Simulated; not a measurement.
A periodic structure is given below.

```
CELL_PARAMETERS angstrom
5.33050 0.00000 0.00000
0.00000 5.33050 0.00000
0.00000 0.00000 5.33050
ATOMIC_POSITIONS crystal
Ge 0.00000 0.00000 0.00000
Se 0.50000 0.00000 0.00000
Ge 0.00000 0.50000 0.50000
Se 0.50000 0.50000 0.50000
Ge 0.50000 0.00000 0.50000
Se 0.00000 0.00000 0.50000
Ge 0.50000 0.50000 0.00000
Se 0.00000 0.50000 0.00000
```

Q: What crystal do these data define?

A: Its composition is GeSe. The structure has Fm-3m (No. 225) symmetry and a face-centred cubic lattice. The structure is of the kind named rock salt (NaCl type). The cell has 8 atoms, namely 4 Ge, 4 Se. The coordination shell of Ge holds six Se in an octahedral arrangement at 2.67 Å. Se is linked to six Ge in an octahedral arrangement at 2.67 Å. The bonds build a three-dimensional framework.

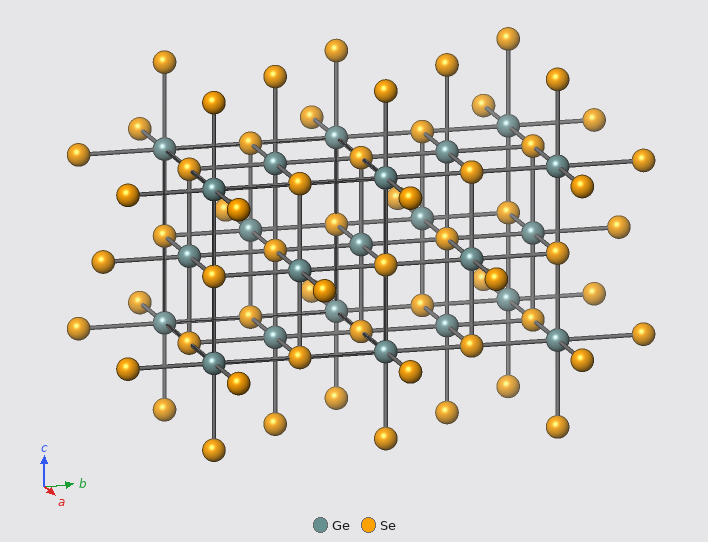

View slightly off an axis, drawn as a ball-and-stick model. The picture spans 1×2×1 cells, one conventional unit cell being drawn with solid lines. A few atoms beyond the faces are included. Colours: germanium teal, selenium orange.

Origin of the cell: a structure listed in the Materials Project. The cell was then strained or its atoms displaced on purpose. The program was used for an electronic-structure calculation on it.

At this level of theory the cell isn't at rest (compressed, at 11 GPa), so its distances can differ from those at equilibrium, the more so the softer the solid.

The PBEsol elastic-constant run behind this (2 atoms in its input) took 19 s of wall time on one thread of Intel Xeon 6975P-C (Granite Rapids), with a peak memory of 0.52 GiB. The command was `dft run input.yaml --threads 1 --pin off --max-ram 3072MiB --backend cpu --events-out ev --progress --plain --runs-dir out`. The host was shared, and the program was a development build.
